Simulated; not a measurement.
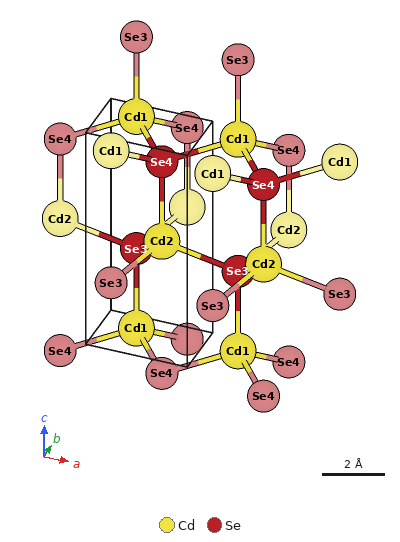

**Figure 1.** The starting structure (ball-and-stick view of the cell of the calculation, repeated 2 × 1 × 1, seen slightly off an axis; neighbours outside the cell are drawn fainter; atoms are numbered from 1 in the order of the input). Near neighbours in the crystal (not all of them lie inside the picture): Cd has 4 Se at 2.66 Å; Se has 4 Cd at 2.66 Å.

# Run report: CdSe, geometry relaxation (part 1 of 2)

- system: CdSe (P6₃mc, 4 atoms in the cell)
- method: DFT, HSE06, plane waves, PAW, no spin polarisation (unnamed code)

The structure derives from an entry of the Crystallography Open Database. The geometry comes from this level: r2SCAN. Figures and captions count atoms from 1; the log counts them from 0 in places.

## What the program printed
```
Engine: dft, aarch64-unknown-linux-gnu
Pseudopotentials: kind: paw
Pseudopotential: Cd, paw, valence charge 20, recommended cutoff 420 eV (normal), Cd.paw
Pseudopotential: Se, paw, valence charge 16, recommended cutoff 420 eV (normal), Se.paw
Functional definition: HSE06
  parameter a = 0.25
  parameter omega = 0.11/bohr
  exchange = pbe_x - a*pbe_x_sr(omega) + a*exact_x_sr(omega)
  correlation = pbe_c
Crystal: 4 atoms, lattice volume = 115.474 Å³
Basis set: ecut = 420 eV, 2273 PW (Γ), exchange–correlation on 60×60×96 points (8 copies of the dense FFT grid, shifted against one another)
Bands: 44, of which v1, the nominal top of the filled ones, is band 36 counted from 1 (35 counted from 0)
Symmetry: 12 space group operations
Space group: P63mc (ITA 186), of the structure as read, at distance tolerance 4.9e-5 Å
k-points: 14 of 72
Non-local potential: Cd, projectors of the file, l = 0: 3, l = 1: 2, l = 2: 2, l = 3: 1
Non-local potential: Se, projectors of the file, l = 0: 2, l = 1: 2, l = 2: 3, l = 3: 1
PAW form: soft (Blöchl's): semilocal exchange-correlation on the pseudo side does not see the compensation charge
PAW frozen core: Cd, regenerated for the run's functional, and the local potential with it (the file was generated under x = pbe(κ = 0.804, μ = 0.2195149727645171), c = pbe(β = 0.06672455060314922))
PAW frozen core: Se, regenerated for the run's functional, and the local potential with it (the file was generated under x = pbe(κ = 0.804, μ = 0.2195149727645171), c = pbe(β = 0.06672455060314922))
PAW one-centre angular grid: Cd, 590 points (default); XC on 64 Gauss nodes
PAW one-centre angular grid: Se, 590 points (default); XC on 64 Gauss nodes
Initial density: superposition of atomic densities (neutral atoms: chi_scale 0, normalization atom), corrected by the library's trained network
Initial wavefunctions: pseudopotential atomic-orbital guess
Functional: x = pbe(κ = 0.804, μ = 0.2195149727645171), c = pbe(β = 0.06672455060314922), warm-up for x = pbe(κ = 0.804, μ = 0.2195149727645171) + 0.25 (exact − pbe) at short range (hse, ω = 0.20786987370883472 Å⁻¹), c = pbe(β = 0.06672455060314922); HSE06 as pw.x's `hse` composes it (authors' and Libxc's form: `xc: wpbeh`)
SCF iter   1: F=—  HF=-27449.566174 eV  |F-HF|=—  |Δ(HF+E_count)|=         —  Δρ=1.38e-3  dr2=3.27e-3  ethr=1.77e-3  ⟨swp⟩=7.4  Hψ=2523  notcnv=0
preconditioner: auto → none  [insulator: Δε(μ)=0.594 eV  Ē_g=12.016 eV  σ=0.020 eV  W_gap=1.00  n_scr=34 (ndim 8)  ℏωp=20.7 eV  f_vac=0.209  D(μ)=0.00/eV (n_scr^D=0)]
iter 2 solved again at ethr=1.52e-7 eV; its pass at ethr=4.54e-6 eV (dr2=1.10e-4 eV) is discarded
SCF iter   2: F=—  HF=-27449.565584 eV  |F-HF|=—  |Δ(HF+E_count)|=   5.90e-4  Δρ=3.31e-4  dr2=1.09e-4  ethr=1.52e-7  ⟨swp⟩=3.2  Hψ=2912  notcnv=0  defer=2
SCF iter   3: F=—  HF=-27449.565643 eV  |F-HF|=—  |Δ(HF+E_count)|=   5.90e-5  Δρ=1.46e-4  dr2=2.09e-5  ethr=1.51e-7  ⟨swp⟩=3.1  Hψ=1381  notcnv=0
SCF iter   4: F=—  HF=-27449.565697 eV  |F-HF|=—  |Δ(HF+E_count)|=   5.39e-5  Δρ=7.61e-5  dr2=5.25e-6  ethr=2.90e-8  ⟨swp⟩=3.0  Hψ=1381  notcnv=0
SCF iter   5: F=—  HF=-27449.565703 eV  |F-HF|=—  |Δ(HF+E_count)|=   6.64e-6  Δρ=9.12e-6  dr2=8.13e-8  ethr=7.29e-9  ⟨swp⟩=3.0  Hψ=1366  notcnv=0
SCF iter   6: F=—  HF=-27449.565704 eV  |F-HF|=—  |Δ(HF+E_count)|=   3.67e-7  Δρ=2.09e-6  dr2=3.84e-9  ethr=1.13e-10  ⟨swp⟩=3.9  Hψ=1409  notcnv=0
SCF iter   7: F=—  HF=-27449.565704 eV  |F-HF|=—  |Δ(HF+E_count)|=   1.64e-8  Δρ=3.41e-7  dr2=1.47e-10  ethr=5.34e-12  ⟨swp⟩=3.8  Hψ=1480  notcnv=0
SCF iter   8: F=-27449.565704 eV  HF=-27449.565704 eV  |F-HF|=3.64e-12  |Δ(HF+E_count)|=  6.91e-11  Δρ=9.65e-8  dr2=8.37e-12  ethr=1.80e-12 (applied; sched 1.00e-12)  ⟨swp⟩=3.0  Hψ=1165  notcnv=0
SCF 1 converged in 8 iterations: F = -27449.565704 eV  dr2 = 8.37e-12
  greatest PAW one-centre occupation: 1.000 electrons in one spin orbital (limit 2), on the Cd atom at site 1 (counted from 0), in its partial waves of l = 0
Initial density: handed on by an earlier stage of this run
Initial wavefunctions: those handed on with the density
Functional: x = pbe(κ = 0.804, μ = 0.2195149727645171) + 0.25 (exact − pbe) at short range (hse, ω = 0.20786987370883472 Å⁻¹), c = pbe(β = 0.06672455060314922); HSE06 as pw.x's `hse` composes it (authors' and Libxc's form: `xc: wpbeh`)
Exchange kernel: α = 0.2500, screened, ω = 0.2079 Å⁻¹, Wigner–Seitz truncation, v(0) = 1037.3808 eV·Å³, q-mesh 6×6×2, nearest image of the exchange supercell L = 14.15 Å, pair-density grid 20×20×32, without the augmentation charges, whose exchange is taken in its separable form by FFT convolution over the k-point mesh (sized by the pseudopotential files, 27×27×48 at the most), smooth part of the exact exchange by density-matrix convolution
Frozen-core exchange: fock
iter 1 solved again at ethr=4.83e-5 eV; its pass at ethr=1.00e-1 eV (dr2=3.48e-2 eV) is discarded
SCF iter   1: F=—  HF=-27460.273717 eV  |F-HF|=—  |Δ(HF+E_count)|=         —  Δρ=6.19e-3  dr2=3.60e-2  ethr=4.83e-5  ⟨swp⟩=4.9  Hψ=3111  notcnv=0
preconditioner: auto → none  [insulator: Δε(μ)=1.490 eV  Ē_g=13.955 eV  σ=0.020 eV  W_gap=1.00  n_scr=34 (ndim 8)  ℏωp=20.7 eV  f_vac=0.208  D(μ)=0.00/eV (n_scr^D=0)]
SCF iter   2: F=—  HF=-27460.256359 eV  |F-HF|=—  |Δ(HF+E_count)|=   1.74e-2  Δρ=2.38e-3  dr2=3.92e-3  ethr=4.55e-5  ⟨swp⟩=3.1  Hψ=1639  notcnv=0
SCF iter   3: F=—  HF=-27460.273781 eV  |F-HF|=—  |Δ(HF+E_count)|=   1.74e-2  Δρ=1.57e-3  dr2=1.70e-3  ethr=2.96e-6  ⟨swp⟩=4.1  Hψ=1872  notcnv=0
SCF iter   4: F=—  HF=-27460.273497 eV  |F-HF|=—  |Δ(HF+E_count)|=   2.84e-4  Δρ=5.30e-4  dr2=2.17e-4  ethr=2.27e-6  ⟨swp⟩=2.1  Hψ=1129  notcnv=0
SCF iter   5: F=—  HF=-27460.273498 eV  |F-HF|=—  |Δ(HF+E_count)|=   1.16e-6  Δρ=6.94e-5  dr2=4.97e-5  ethr=2.12e-7  ⟨swp⟩=3.0  Hψ=1260  notcnv=0
SCF iter   6: F=—  HF=-27460.273807 eV  |F-HF|=—  |Δ(HF+E_count)|=   3.09e-4  Δρ=1.30e-4  dr2=1.96e-5  ethr=8.69e-9  ⟨swp⟩=4.0  Hψ=1802  notcnv=0
SCF iter   7: F=-27460.273799 eV  HF=-27460.273801 eV  |F-HF|=1.39e-6  |Δ(HF+E_count)|=   6.21e-6  Δρ=3.45e-5  dr2=2.52e-6  ethr=8.69e-9  ⟨swp⟩=3.6  Hψ=1502  notcnv=0
SCF 2 stopped early in 7 iterations: F = -27460.273799 eV  dr2 = 2.52e-6
[... from here on the iterations of each SCF are left out, up to the last one ...]
  Residual-converged pass: ⟨swp⟩=3.8  Hψ=1492  notcnv=0  max |occ|·‖R‖ = 6.3e-6 eV (tolerance 6.7e-6 eV)  dr2=2.52e-6  dr2_onsite=1.15e-7  max |Δocc| = 4.3e-22
hybrid outer 1: dexx = +2.033e-2 eV, tail = 1.32e-4 eV
Exchange kernel: α = 0.2500, screened, ω = 0.2079 Å⁻¹, Wigner–Seitz truncation, v(0) = 1037.3808 eV·Å³, q-mesh 6×6×2, nearest image of the exchange supercell L = 14.15 Å, pair-density grid 20×20×32, without the augmentation charges, whose exchange is taken in its separable form by FFT convolution over the k-point mesh (sized by the pseudopotential files, 27×27×48 at the most), smooth part of the exact exchange by density-matrix convolution
Frozen-core exchange: fock
preconditioner: auto → none  [insulator: Δε(μ)=1.545 eV  Ē_g=13.902 eV  σ=0.020 eV  W_gap=1.00  n_scr=34 (ndim 8)  ℏωp=20.7 eV  f_vac=0.211  D(μ)=0.00/eV (n_scr^D=0)]
SCF 3 stopped early in 6 iterations: F = -27460.274278 eV  dr2 = 5.82e-11
  Residual-converged pass: ⟨swp⟩=2.0  Hψ=1120  notcnv=0  max |occ|·‖R‖ = 3.5e-7 eV (tolerance 4.0e-7 eV)  dr2=5.87e-11  dr2_onsite=3.67e-12  max |Δocc| = 1.9e-24
hybrid outer 2: dexx = +9.763e-7 eV, tail = 6.01e-8 eV, Δε = 3.74e-3 eV (about 1.25e-4 eV left of the loop's levels), ΔF = 1.50e-3 eV/Å (tail 7.25e-4)
Exchange kernel: α = 0.2500, screened, ω = 0.2079 Å⁻¹, Wigner–Seitz truncation, v(0) = 1037.3808 eV·Å³, q-mesh 6×6×2, nearest image of the exchange supercell L = 14.15 Å, pair-density grid 20×20×32, without the augmentation charges, whose exchange is taken in its separable form by FFT convolution over the k-point mesh (sized by the pseudopotential files, 27×27×48 at the most), smooth part of the exact exchange by density-matrix convolution
Frozen-core exchange: fock
preconditioner: auto → none  [insulator: Δε(μ)=1.546 eV  Ē_g=13.901 eV  σ=0.020 eV  W_gap=1.00  n_scr=34 (ndim 8)  ℏωp=20.7 eV  f_vac=0.211  D(μ)=0.00/eV (n_scr^D=0)]
SCF 4 converged in 3 iterations: F = -27460.274278 eV  dr2 = 3.02e-11
  Residual-converged pass: ⟨swp⟩=3.6  Hψ=1467  notcnv=0  max |occ|·‖R‖ = 1.3e-7 eV (tolerance 1.3e-7 eV)  dr2=3.59e-11  dr2_onsite=1.33e-11  max |Δocc| = 5.8e-27
hybrid outer 3: dexx = +7.673e-10 eV, tail = 1.14e-10 eV, Δε = 1.59e-4 eV (about 1.15e-5 eV left of the loop's levels), ΔF = 2.37e-5 eV/Å (tail 2.51e-5)
relax step   1: F+E_penalty+E_count = -27460.27427800 eV  Δ(F+E_penalty+E_count) = +0.000e0 eV  max|allowed force component| = 5.866e-4 eV/Å  Δτ_max = 0.0000 Å  P = +0.229 GPa  Ω = 115.474 Å³  (24 SCF iters, accepted)
Crystal: 4 atoms, lattice volume = 116.232 Å³
Basis set: ecut = 420 eV, 2297 PW (Γ), exchange–correlation on 60×60×96 points (8 copies of the dense FFT grid, shifted against one another)
Exchange kernel: α = 0.2500, screened, ω = 0.2079 Å⁻¹, Wigner–Seitz truncation, v(0) = 1037.4915 eV·Å³, q-mesh 6×6×2, nearest image of the exchange supercell L = 14.18 Å, pair-density grid 20×20×32, without the augmentation charges, whose exchange is taken in its separable form by FFT convolution over the k-point mesh (sized by the pseudopotential files, 27×27×48 at the most), smooth part of the exact exchange by density-matrix convolution
Frozen-core exchange: fock
preconditioner: auto → none  [insulator: Δε(μ)=1.527 eV  Ē_g=13.840 eV  σ=0.020 eV  W_gap=1.00  n_scr=34 (ndim 8)  ℏωp=20.7 eV  f_vac=0.214  D(μ)=0.00/eV (n_scr^D=0)]
SCF 5 stopped early in 5 iterations: F = -27460.273788 eV  dr2 = 4.02e-6
  Residual-converged pass: ⟨swp⟩=3.5  Hψ=1352  notcnv=0  max |occ|·‖R‖ = 6.6e-6 eV (tolerance 6.7e-6 eV)  dr2=4.02e-6  dr2_onsite=1.28e-7  max |Δocc| = 7.8e-24
hybrid outer 1: dexx = +2.285e-2 eV, tail = 8.75e-5 eV
Exchange kernel: α = 0.2500, screened, ω = 0.2079 Å⁻¹, Wigner–Seitz truncation, v(0) = 1037.4915 eV·Å³, q-mesh 6×6×2, nearest image of the exchange supercell L = 14.18 Å, pair-density grid 20×20×32, without the augmentation charges, whose exchange is taken in its separable form by FFT convolution over the k-point mesh (sized by the pseudopotential files, 27×27×48 at the most), smooth part of the exact exchange by density-matrix convolution
Frozen-core exchange: fock
preconditioner: auto → none  [insulator: Δε(μ)=1.530 eV  Ē_g=13.873 eV  σ=0.020 eV  W_gap=1.00  n_scr=34 (ndim 8)  ℏωp=20.7 eV  f_vac=0.213  D(μ)=0.00/eV (n_scr^D=0)]
SCF 6 stopped early in 7 iterations: F = -27460.274110 eV  dr2 = 1.77e-11
  Residual-converged pass: ⟨swp⟩=3.0  Hψ=1470  notcnv=0  max |occ|·‖R‖ = 2.6e-7 eV (tolerance 2.8e-7 eV)  dr2=1.87e-11  dr2_onsite=4.01e-11  max |Δocc| = 8.3e-24
hybrid outer 2: dexx = +6.981e-7 eV, tail = 1.22e-7 eV, Δε = 2.48e-3 eV (about 1.19e-4 eV left of the loop's levels), ΔF = 8.31e-3 eV/Å (tail 1.95e-3)
Exchange kernel: α = 0.2500, screened, ω = 0.2079 Å⁻¹, Wigner–Seitz truncation, v(0) = 1037.4915 eV·Å³, q-mesh 6×6×2, nearest image of the exchange supercell L = 14.18 Å, pair-density grid 20×20×32, without the augmentation charges, whose exchange is taken in its separable form by FFT convolution over the k-point mesh (sized by the pseudopotential files, 27×27×48 at the most), smooth part of the exact exchange by density-matrix convolution
Frozen-core exchange: fock
preconditioner: auto → none  [insulator: Δε(μ)=1.529 eV  Ē_g=13.872 eV  σ=0.020 eV  W_gap=1.00  n_scr=34 (ndim 8)  ℏωp=20.7 eV  f_vac=0.213  D(μ)=0.00/eV (n_scr^D=0)]
SCF 7 converged in 3 iterations: F = -27460.274110 eV  dr2 = 1.51e-11
  Residual-converged pass: ⟨swp⟩=3.2  Hψ=1559  notcnv=0  max |occ|·‖R‖ = 1.3e-7 eV (tolerance 1.3e-7 eV)  dr2=1.50e-11  dr2_onsite=1.52e-11  max |Δocc| = 3.5e-26
hybrid outer 3: dexx = +1.908e-10 eV, tail = 7.16e-11 eV, Δε = 3.67e-5 eV (about 3.24e-6 eV left of the loop's levels), ΔF = 4.24e-4 eV/Å (tail 1.50e-4)
relax step   2: F+E_penalty+E_count = -27460.27410996 eV  Δ(F+E_penalty+E_count) = +1.680e-4 eV  max|allowed force component| = 4.802e-4 eV/Å  Δτ_max = 0.0003 Å  P = -0.102 GPa  Ω = 116.232 Å³  energy of the carried Pulay correction = -4.691e-4 eV  (15 SCF iters, accepted)
Crystal: 4 atoms, lattice volume = 115.998 Å³
Exchange kernel: α = 0.2500, screened, ω = 0.2079 Å⁻¹, Wigner–Seitz truncation, v(0) = 1037.4478 eV·Å³, q-mesh 6×6×2, nearest image of the exchange supercell L = 14.17 Å, pair-density grid 20×20×32, without the augmentation charges, whose exchange is taken in its separable form by FFT convolution over the k-point mesh (sized by the pseudopotential files, 27×27×48 at the most), smooth part of the exact exchange by density-matrix convolution
Frozen-core exchange: fock
preconditioner: auto → none  [insulator: Δε(μ)=1.536 eV  Ē_g=13.891 eV  σ=0.020 eV  W_gap=1.00  n_scr=34 (ndim 8)  ℏωp=20.7 eV  f_vac=0.212  D(μ)=0.00/eV (n_scr^D=0)]
SCF 8 stopped early in 5 iterations: F = -27460.274298 eV  dr2 = 3.79e-7
  Residual-converged pass: ⟨swp⟩=3.0  Hψ=1287  notcnv=0  max |occ|·‖R‖ = 6.3e-6 eV (tolerance 6.7e-6 eV)  dr2=3.79e-7  dr2_onsite=1.21e-8  max |Δocc| = 1.5e-24
hybrid outer 1: dexx = +2.179e-3 eV, tail = 8.38e-6 eV
Exchange kernel: α = 0.2500, screened, ω = 0.2079 Å⁻¹, Wigner–Seitz truncation, v(0) = 1037.4478 eV·Å³, q-mesh 6×6×2, nearest image of the exchange supercell L = 14.17 Å, pair-density grid 20×20×32, without the augmentation charges, whose exchange is taken in its separable form by FFT convolution over the k-point mesh (sized by the pseudopotential files, 27×27×48 at the most), smooth part of the exact exchange by density-matrix convolution
Frozen-core exchange: fock
preconditioner: auto → none  [insulator: Δε(μ)=1.535 eV  Ē_g=13.881 eV  σ=0.020 eV  W_gap=1.00  n_scr=34 (ndim 8)  ℏωp=20.7 eV  f_vac=0.212  D(μ)=0.00/eV (n_scr^D=0)]
SCF 9 converged in 7 iterations: F = -27460.274329 eV  dr2 = 1.57e-12
  Residual-converged pass: ⟨swp⟩=3.1  Hψ=1486  notcnv=0  max |occ|·‖R‖ = 1.3e-7 eV (tolerance 1.3e-7 eV)  dr2=1.85e-12  dr2_onsite=3.41e-12  max |Δocc| = 7.4e-26
hybrid outer 2: dexx = +6.694e-8 eV, tail = 1.19e-8 eV, Δε = 7.84e-4 eV (about 3.81e-5 eV left of the loop's levels), ΔF = 3.24e-3 eV/Å (tail 7.66e-4)
Exchange kernel: α = 0.2500, screened, ω = 0.2079 Å⁻¹, Wigner–Seitz truncation, v(0) = 1037.4478 eV·Å³, q-mesh 6×6×2, nearest image of the exchange supercell L = 14.17 Å, pair-density grid 20×20×32, without the augmentation charges, whose exchange is taken in its separable form by FFT convolution over the k-point mesh (sized by the pseudopotential files, 27×27×48 at the most), smooth part of the exact exchange by density-matrix convolution
Frozen-core exchange: fock
SCF 10 converged in 2 iterations: F = -27460.274329 eV  dr2 = 5.59e-12
  Residual-converged pass: ⟨swp⟩=3.9  Hψ=1573  notcnv=0  max |occ|·‖R‖ = 1.3e-7 eV (tolerance 1.3e-7 eV)  dr2=6.07e-12  dr2_onsite=1.65e-12  max |Δocc| = 2.6e-27
hybrid outer 3: dexx = +1.830e-11 eV, tail = 1.58e-11 eV, Δε = 1.03e-5 eV (about 1.35e-6 eV left of the loop's levels), ΔF = 1.51e-4 eV/Å (tail 2.52e-5)
relax step   3: F+E_penalty+E_count = -27460.27432865 eV  Δ(F+E_penalty+E_count) = -2.187e-4 eV  max|allowed force component| = 7.294e-5 eV/Å  Δτ_max = 0.0001 Å  P = -0.001 GPa  Ω = 115.998 Å³  energy of the carried Pulay correction = -3.251e-4 eV  (14 SCF iters, accepted)
Exchange kernel: α = 0.2500, screened, ω = 0.2079 Å⁻¹, Wigner–Seitz truncation, v(0) = 1037.4478 eV·Å³, q-mesh 6×6×2, nearest image of the exchange supercell L = 14.17 Å, pair-density grid 20×20×32, without the augmentation charges, whose exchange is taken in its separable form by FFT convolution over the k-point mesh (sized by the pseudopotential files, 27×27×48 at the most), smooth part of the exact exchange by density-matrix convolution
Frozen-core exchange: fock
preconditioner: auto → none  [insulator: Δε(μ)=1.536 eV  Ē_g=14.076 eV  σ=0.020 eV  W_gap=1.00  n_scr=34 (ndim 8)  ℏωp=20.7 eV  f_vac=0.212  D(μ)=0.00/eV (n_scr^D=0)]
SCF 11 converged in 7 iterations: F = -27460.274709 eV  dr2 = 1.64e-11
  Residual-converged pass: ⟨swp⟩=3.0  Hψ=1449  notcnv=0  max |occ|·‖R‖ = 1.3e-7 eV (tolerance 1.3e-7 eV)  dr2=1.63e-11  dr2_onsite=9.32e-13  max |Δocc| = 4.4e-26
hybrid outer 1: dexx = +1.641e-7 eV, tail = 1.64e-7 eV
Exchange kernel: α = 0.2500, screened, ω = 0.2079 Å⁻¹, Wigner–Seitz truncation, v(0) = 1037.4478 eV·Å³, q-mesh 6×6×2, nearest image of the exchange supercell L = 14.17 Å, pair-density grid 20×20×32, without the augmentation charges, whose exchange is taken in its separable form by FFT convolution over the k-point mesh (sized by the pseudopotential files, 27×27×48 at the most), smooth part of the exact exchange by density-matrix convolution
Frozen-core exchange: fock
SCF iter   1: F=—  HF=-27460.274709 eV  |F-HF|=—  |Δ(HF+E_count)|=         —  Δρ=7.05e-7  dr2=5.45e-10  ethr=3.30e-11  ⟨swp⟩=10.8  Hψ=2019  notcnv=0
SCF iter   2: F=-27460.274709 eV  HF=-27460.274709 eV  |F-HF|=8.88e-10  |Δ(HF+E_count)|=   2.59e-9  Δρ=2.49e-7  dr2=3.19e-11  ethr=2.14e-12 (applied; sched 1.00e-12)  ⟨swp⟩=3.0  Hψ=1319  notcnv=0
SCF 12 converged in 2 iterations: F = -27460.274709 eV  dr2 = 3.19e-11
  Residual-converged pass: ⟨swp⟩=2.9  Hψ=1389  notcnv=0  max |occ|·‖R‖ = 1.3e-7 eV (tolerance 1.3e-7 eV)  dr2=3.20e-11  dr2_onsite=2.16e-12  max |Δocc| = 1.9e-27
hybrid outer 2: dexx = +3.483e-10 eV, tail = 1.34e-10 eV, Δε = 1.82e-5 eV (about 4.41e-7 eV left of the loop's levels), ΔF = 2.07e-6 eV/Å (tail 5.20e-5)
relax step   4: F+E_penalty+E_count = -27460.27470947 eV  Δ(F+E_penalty+E_count) = -3.808e-4 eV  max|allowed force component| = 7.924e-5 eV/Å  Δτ_max = 0.0000 Å  P = -0.001 GPa  Ω = 115.998 Å³  stress off target by 1.61e-3 GPa  SCF on the basis re-selected at this cell (its energy is not comparable with the rows above)  (9 SCF iters)
```

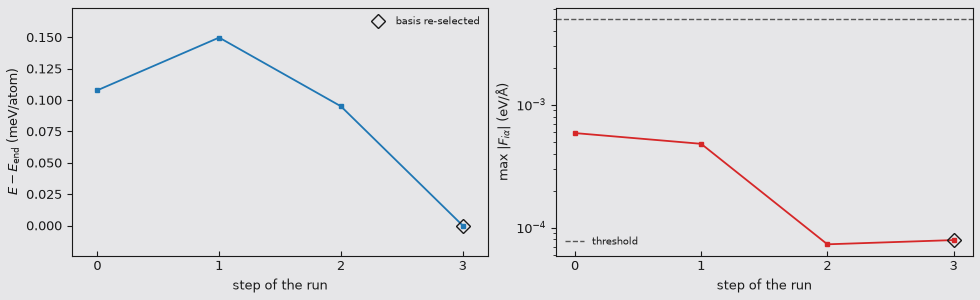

**Figure 2.** Progress of the relaxation, step by step (the first geometry is step 0 here and step 1 in the log). The energy falls by next to nothing (0.0 meV per atom) in 2 geometry steps. The largest force component goes from 0.00059 to under 0.0001 eV/Å. Pressure: 0.23 GPa at the start and 0.00 GPa at the end. The atoms keep their places relative to the cell (all moves are under 0.005 Å). The volume changes by +0.5 %, with a = b 4.341 → 4.348 Å (+0.2 %), c 7.077 → 7.085 Å (+0.1 %). The space group stays P6_3mc (No. 186). A last SCF at the same geometry on a re-selected plane-wave basis shifts the energy by −0.1 meV per atom. (Atoms are counted from 1 in the order of the input.)

Time and hardware: the HSE06 relaxation behind this (4 atoms in its input) needed 1.8 min (wall time) on 4 threads of Arm Neoverse V1, with a peak memory of 2 GiB. Launch command: `dft run input.yaml --threads 4 --pin off --max-ram 9216MiB --backend cpu --events-out ev --progress --plain --runs-dir out`. The host was shared with other jobs. The unnamed code was a development build.
